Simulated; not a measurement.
# HfPd: single-point calculation

- system: HfPd (Cmcm, 4 atoms in the cell)
- method: DFT PBE, scalar-relativistic, plane waves, PAW, no spin polarisation

The structure derives from a Materials Project entry. It belongs to a series of runs on one base structure; here: input drawn at random. Figures and captions count atoms from 1; the log counts them from 0 in places.

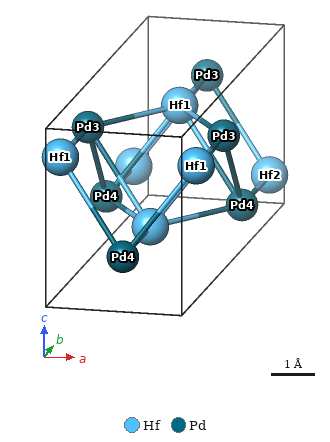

**Figure 1.** The structure (ball-and-stick view of the cell 2 times as large as that of the calculation, set on its symmetry axes, seen slightly off an axis; atoms are numbered from 1 in the order of the input). Near neighbours in the crystal (not all of them lie inside the picture): Hf has 7 Pd at 2.76 to 2.90 Å; Pd has 7 Hf at 2.76 to 2.90 Å and 2 Pd at 2.85 Å.

Input:
```yaml
crystal:
  lattice:
    - [1.64046482, -5.149033025, 0.0]
    - [1.64046482, 5.149033025, 0.0]
    - [0.0, 0.0, 4.3485]
  atoms:
    - { symbol: Hf, position: [0.85748831, 0.14251169, 0.75] }
    - { symbol: Hf, position: [0.14251169, 0.85748831, 0.25] }
    - { symbol: Pd, position: [0.5891536, 0.4108464, 0.75] }
    - { symbol: Pd, position: [0.4108464, 0.5891536, 0.25] }
basis:
  ecutwfc: 420
kpoints:
  mp_grid: { grid: [2, 2, 1] }
hamiltonian:
  xc: pbe
scf:
  occupations: { method: cold, width: "0.005 Ry" }
output:
  forces: true
  stress: true
  eigenvalues: true
```

Launch command:
```bash
dft run input.yaml --threads 1 --pin off --max-ram 1331MiB --backend cpu --events-out ev --progress --plain --runs-dir out
```

The program's output:
```
Engine: dft, x86_64-unknown-linux-gnu
Pseudopotentials: kind: paw
Pseudopotential: Hf, paw, valence charge 26, recommended cutoff 420 eV (normal), Hf.paw
Pseudopotential: Pd, paw, valence charge 18, recommended cutoff 420 eV (normal), Pd.paw
Functional definition: PBE
  parameter kappa = 0.804
  parameter beta = 0.06672455060314922
  exchange = pbe_x(kappa = kappa, mu = beta*pi^2/3)
  correlation = pbe_c(beta = beta)
Crystal: 4 atoms, lattice volume = 73.462 Å³
Basis set: ecut = 420 eV, 1427 PW (Γ), exchange–correlation on 80×80×60 points (8 copies of the dense FFT grid, shifted against one another)
Bands: 53, of which v1, the nominal top of the filled ones, is band 44 counted from 1 (43 counted from 0)
Symmetry: 8 space group operations
Space group: Cmcm (ITA 63), of the structure as read, at distance tolerance 4.2e-5 Å
k-points: 3 of 4
Non-local potential: Hf, projectors of the file, l = 0: 3, l = 1: 2, l = 2: 2, l = 3: 3
Non-local potential: Pd, projectors of the file, l = 0: 2, l = 1: 2, l = 2: 2, l = 3: 1
PAW form: soft (Blöchl's): semilocal exchange-correlation on the pseudo side does not see the compensation charge
PAW one-centre angular grid: Hf, 590 points (default); XC on 64 Gauss nodes
PAW one-centre angular grid: Pd, 590 points (default); XC on 64 Gauss nodes
Initial density: superposition of atomic densities (neutral atoms: chi_scale 0, normalization atom), corrected by the library's trained network
Initial wavefunctions: pseudopotential atomic-orbital guess
Functional: x = pbe(κ = 0.804, μ = 0.2195149727645171), c = pbe(β = 0.06672455060314922)
SCF iter   1: F=—  HF=-45391.510292 eV  |F-HF|=—  |Δ(HF+E_count)|=         —  Δρ=1.97e-2  dr2=3.03e-1  ethr=1.77e-3  ⟨swp⟩=5.7  Hψ=522  notcnv=0  defer=1
preconditioner: auto → Kerker (q_TF=auto, 2.812 Å⁻¹)  [metal: Δε(μ)=0.027 eV  Ē_g=14.953 eV  σ=0.068 eV  W_gap=0.28  n_scr=26 (ndim 8)  ℏωp=35.7 eV  f_vac=0.000  D(μ)=20.95/eV (n_scr^D=448)]
SCF iter   2: F=—  HF=-45391.463501 eV  |F-HF|=—  |Δ(HF+E_count)|=   4.68e-2  S|Δr|=    0.00e0  Δρ=1.27e-2  dr2=1.21e-1  ethr=3.45e-4  ⟨swp⟩=1.3  Hψ=184  notcnv=0  defer=1
preconditioner: auto → Resta (q_TF=auto, 2.812 Å⁻¹)  ε∞=6.7  [insulator: Δε(μ)=0.049 eV  Ē_g=14.968 eV  σ=0.068 eV  W_gap=0.50  n_scr=26 (ndim 8)  ℏωp=35.7 eV  f_vac=0.000  D(μ)=20.18/eV (n_scr^D=428)  ε∞_Penn≈6.7]
SCF iter   3: F=—  HF=-45391.435179 eV  |F-HF|=—  |Δ(HF+E_count)|=   2.83e-2  S|Δr|=    0.00e0  Δρ=2.71e-3  dr2=5.93e-3  ethr=1.37e-4  ⟨swp⟩=2.0  Hψ=212  notcnv=0  defer=1
SCF iter   4: F=—  HF=-45391.434572 eV  |F-HF|=—  |Δ(HF+E_count)|=   6.07e-4  S|Δr|=    0.00e0  Δρ=1.41e-3  dr2=1.08e-3  ethr=6.74e-6  ⟨swp⟩=2.0  Hψ=188  notcnv=0
automatic band count: iteration 4 solves 52 bands in place of 53: the levels show a gap, and the empty bands left out lie too high to hold charge; the band table lists the bands solved (type scf.n_extra_bands for more)
SCF iter   5: F=—  HF=-45391.434481 eV  |F-HF|=—  |Δ(HF+E_count)|=   9.10e-5  S|Δr|=    0.00e0  Δρ=3.33e-4  dr2=5.50e-5  ethr=1.23e-6  ⟨swp⟩=2.0  Hψ=175  notcnv=0
SCF iter   6: F=—  HF=-45391.434420 eV  |F-HF|=—  |Δ(HF+E_count)|=   6.07e-5  S|Δr|=    0.00e0  Δρ=9.09e-5  dr2=5.00e-6  ethr=6.25e-8  ⟨swp⟩=2.0  Hψ=227  notcnv=0
SCF iter   7: F=—  HF=-45391.434420 eV  |F-HF|=—  |Δ(HF+E_count)|=   7.01e-8  S|Δr|=    0.00e0  Δρ=2.81e-5  dr2=3.55e-7  ethr=5.69e-9  ⟨swp⟩=2.0  Hψ=279  notcnv=0
SCF iter   8: F=—  HF=-45391.434420 eV  |F-HF|=—  |Δ(HF+E_count)|=   1.15e-7  S|Δr|=    0.00e0  Δρ=1.12e-5  dr2=7.39e-8  ethr=1.14e-10  ⟨swp⟩=8.3  Hψ=670  notcnv=0
SCF iter   9: F=-45391.434420 eV  HF=-45391.434420 eV  |F-HF|=3.34e-8  |Δ(HF+E_count)|=   1.02e-7  S|Δr|=    0.00e0  Δρ=5.92e-6  dr2=2.29e-8  ethr=8.40e-11  ⟨swp⟩=4.0  Hψ=549  notcnv=0
SCF 1 converged in 9 iterations: F = -45391.434420 eV  dr2 = 2.29e-8
  greatest PAW one-centre occupation: 0.999 electrons in one spin orbital (limit 2), on the Pd atom at site 3 (counted from 0), in its partial waves of l = 0
SCF converged after 9 iterations
Stability not checked: this state was not tested for a lower state beside it, because cold or Methfessel-Paxton smearing, or corrected tetrahedra, fill the levels in a way that the test cannot read (fill_not_monotonic; see scf.lower_state_search)
Free energy (F): -45391.434420 eV
Harris-Foulkes:  -45391.434420 eV  (|F-HF|=3.34e-8)
Internal energy: -45391.415614 eV  (E = F + TS)
E sigma→0 (E₀):  -45391.428151 eV
Entropy (-TS):   -0.018806 eV (-4.701 meV/atom)
Fermi energy:    21.060380 eV
--- Per-component energies (eV) ---
  E_band       = -196.170320
  E_kinetic    = 1875.678617
  E_local      = -13682.055434  (includes V_loc(G=0)·N_el)
  E_nonlocal   = -2058.544093
  E_hartree    = 6218.438409
  E_xc         = -939.302250
  E_vxc        = -958.152398  (∫ρ·V_xc dr)
  E_paw        = -21353.451796  (= ΣΔE_a)
  E_vpaw       = 2190.016463  (= ΣTr[D̂ρ^β])
  E_aug_tail   = 0.000399  (compensation charges beyond the density's cutoff)
  E_ewald      = -15452.179466
  E_smearing   = -0.018806  (= −TS)
  E_closure    = 0.000000  (closes the sum)
  Σ components = -45391.434420   (vs F -45391.434420, Δ=0.00e0)
--- Forces (eV/Å), atoms counted from 1 ---
  atom   1  Hf     0.00000000     1.35678205    -0.00000000
  atom   2  Hf    -0.00000000    -1.35678205    -0.00000000
  atom   3  Pd    -0.00000000    -0.18830751    -0.00000000
  atom   4  Pd     0.00000000     0.18830751     0.00000000
  max |Σ_I F_I| component: 2.22e-16 eV/Å
--- Stress (GPa, compression-positive) ---
        9.982054      -0.000000       0.000000
       -0.000000       3.025537       0.000000
        0.000000       0.000000     -13.896561
  P = ⅓ Tr σ = -0.2963 GPa (-2.963 kbar)
--- Band table (eV) ---
  k-point 0: bands = ["-64.6077", "-64.5959", "-41.5882", "-41.5759", "-30.5495", "-30.4659", "-30.3618", "-30.3052", "-30.1500", "-30.1356", "-10.3655", "-10.2651", "-10.1990", "-10.1379", "-10.1267", "-10.0869", "8.4177", "8.4264", "8.4276", "8.4284", "8.4306", "8.4373", "8.4393", "8.4478", "8.4487", "8.4487", "8.4496", "8.4621", "8.4646", "8.4733", "12.7884", "14.9402", "15.4144", "15.7560", "15.9746", "16.4773", "17.0958", "17.0964", "17.3011", "17.7937", "17.9127", "18.1179", "19.9819", "21.0809", "21.6400", "21.8536", "22.2919", "23.0688", "23.5221", "24.5704", "24.5779", "24.9086"]
  k-point 1: bands = ["-64.6062", "-64.5946", "-41.5713", "-41.5682", "-30.5453", "-30.4630", "-30.3580", "-30.3033", "-30.1780", "-30.1634", "-10.4399", "-10.4290", "-10.2713", "-10.2137", "-10.2019", "-10.1695", "8.4195", "8.4244", "8.4250", "8.4289", "8.4346", "8.4367", "8.4387", "8.4398", "8.4475", "8.4495", "8.4649", "8.4654", "8.4691", "8.4695", "15.6187", "15.7817", "15.9926", "16.0426", "16.1141", "16.2727", "16.9932", "17.0035", "17.2967", "17.5242", "18.5017", "19.2385", "19.5173", "19.8609", "21.0723", "21.2298", "21.7646", "22.8823", "23.3322", "24.1948", "25.3081", "25.8287"]
  k-point 2: bands = ["-64.6076", "-64.5960", "-41.5861", "-41.5787", "-30.5490", "-30.4665", "-30.3598", "-30.3040", "-30.1503", "-30.1354", "-10.3158", "-10.2741", "-10.2376", "-10.1666", "-10.1300", "-10.0821", "8.4154", "8.4177", "8.4221", "8.4250", "8.4399", "8.4442", "8.4469", "8.4473", "8.4482", "8.4483", "8.4532", "8.4606", "8.4633", "8.4764", "14.3354", "14.4266", "15.4194", "15.8776", "15.9812", "16.3401", "16.5943", "16.8820", "17.2514", "17.2616", "17.6876", "17.7236", "20.0041", "21.0015", "21.0806", "22.0111", "22.1265", "23.0431", "23.9466", "24.7309", "24.9633", "25.5401"]
```

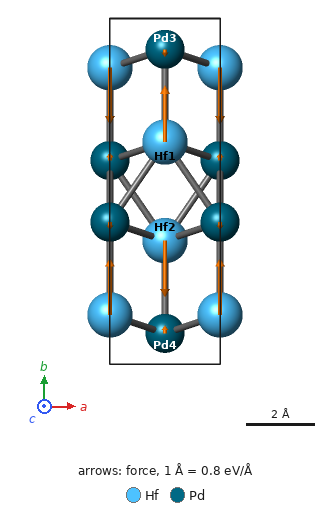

**Figure 2.** Forces on the atoms as orange arrows (ball-and-stick view of the cell 2 times as large as that of the calculation, set on its symmetry axes, along the c axis; atoms are numbered from 1 in the order of the input). The largest act on Hf1, Hf2 (1.36 eV/Å). 

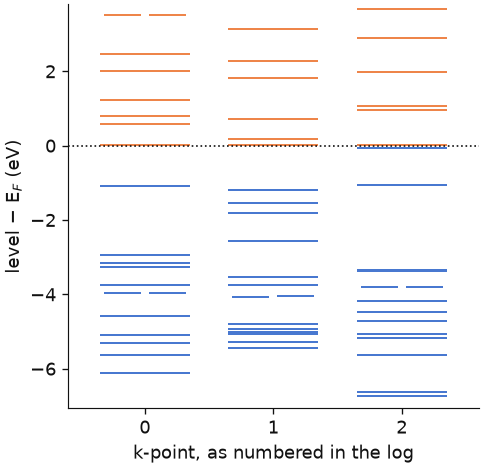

**Figure 3.** Kohn–Sham levels near the Fermi level (dotted) at the few k-points that the log prints; levels within 0.02 eV of each other stand side by side. The system is metallic on the full mesh.

Summary:

| quantity | value |
| --- | --- |
| outcome | converged |
| space group (tolerance 0.01 Å) | Cmcm (63) |
| electrons treated | 88 |
| free energy | −45391.4344 eV |
| Fermi energy | 21.060 eV |
| gap on the k-point mesh | none (metallic) |
| pressure | −0.30 GPa |
| largest force (length of the vector) | 1.357 eV/Å |
| hardware | 1 thread of an x86-64 CPU, shared host |
| wall time | 2.9 s |
| peak memory | 0.35 GiB |

The k-point mesh is coarse (a preliminary or cheap run), so energies and forces are approximate. Spin–orbit coupling is left out, which matters for Hf.
